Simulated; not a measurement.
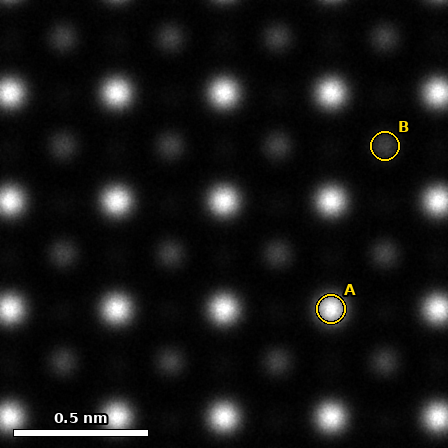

Dark-field STEM-like image of BaTiO₃ (Amm2, No. 38) along [011]. The image is simulated as a sum over atoms of Z^1.7, blurred by a 0.88 Å probe (no channelling). The probe carries 25 % of its weight in a tail 2.5 times as wide. Shot noise was added. Atomic positions: the geometry relaxed (final pressure about -2.9 GPa) with DFT, PAW plane waves, r2scan.

```cif
data_structure
_symmetry_space_group_name_H-M 'P 1'
_symmetry_Int_Tables_number 1
_cell_length_a 4.0284
_cell_length_b 5.7349
_cell_length_c 5.7516
_cell_angle_alpha 90.000
_cell_angle_beta 90.000
_cell_angle_gamma 90.000
_cell_volume 132.88
loop_
_atom_site_label
_atom_site_type_symbol
_atom_site_fract_x
_atom_site_fract_y
_atom_site_fract_z
_atom_site_occupancy
Ba1 Ba 0.00000 0.50000 0.49107 1
Ti1 Ti 0.50000 0.50000 0.97516 1
O1 O 0.00000 0.50000 0.00870 1
O2 O 0.50000 0.74281 0.76424 1
O3 O 0.50000 0.25719 0.76424 1
Ba2 Ba 0.00000 0.00000 0.99107 1
Ti2 Ti 0.50000 0.00000 0.47516 1
O4 O 0.00000 0.00000 0.50870 1
O5 O 0.50000 0.24281 0.26424 1
O6 O 0.50000 0.75719 0.26424 1
```

Question: Which atoms make up the marked columns?

Answer: A: Ba (1 Ba per 4.06 Å along the beam; the brightest kind). B: Ti + O (1 Ti and 1 O per 4.06 Å along the beam; about 25 % of the brightest peak). Brightness is counted from the darkest point of the image.

Timing: the run behind this (10 atoms in its input) needed 2.8 min of wall time on 2 threads of Arm Neoverse V1, with a peak memory of 0.81 GiB. The command was `dft run input.yaml --threads 2 --pin off --max-ram 4096MiB --backend cpu --events-out ev --progress --plain --runs-dir out`. The host was shared, so the time is rough. The program was a development build.
